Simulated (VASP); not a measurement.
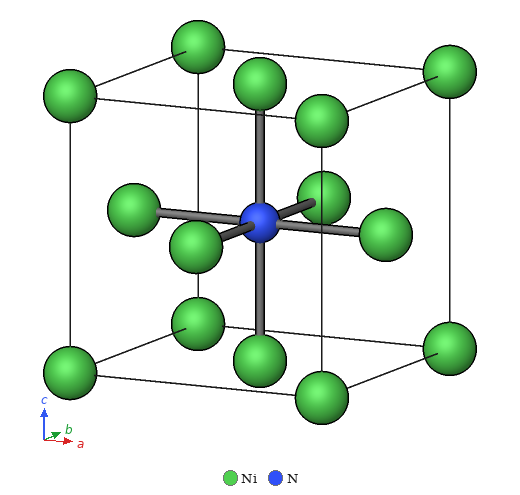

Ni4N, space group Pm-3m (No. 221), a = 3.715 Å, b = 3.715 Å, c = 3.715 Å, α = 90.00°, β = 90.00°, γ = 90.00°

```csv
site,Wyckoff,x,y,z
Ni1,3c,0.0000,0.5000,0.5000
Ni2,1a,0.0000,0.0000,0.0000
N,1b,0.5000,0.5000,0.5000
```

Origin: a cell listed in the Materials Project, as set up for an electronic-structure calculation.

> Compute the Voronoi cell of each site (no radii): faces and volume.

```csv
site,faces above 1 % of the sphere,volume (Å³),solid angle by neighbour (%)
Ni1,14,10.68,Ni 67 N 33
Ni2,12,12.82,Ni 100
N,6,6.41,Ni 100
```

Weighted by multiplicity the volumes add up to the cell volume, 51.3 Å³.

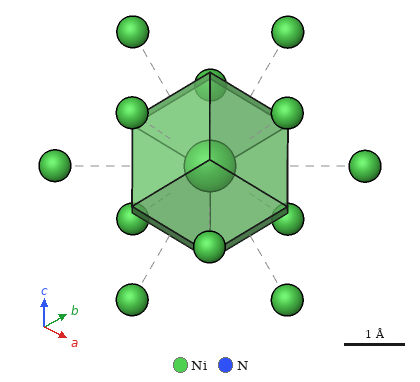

The computed Voronoi cell of Ni2, with the neighbours that bound it.

The PBE single point behind this (5 atoms in its input) took 3.3 min on one MPI rank of AMD EPYC 7R43 (Zen 3). Launch command: `mpirun -np 1 vasp_std > vasp.out`. The host was shared with other jobs, which can slow a run.
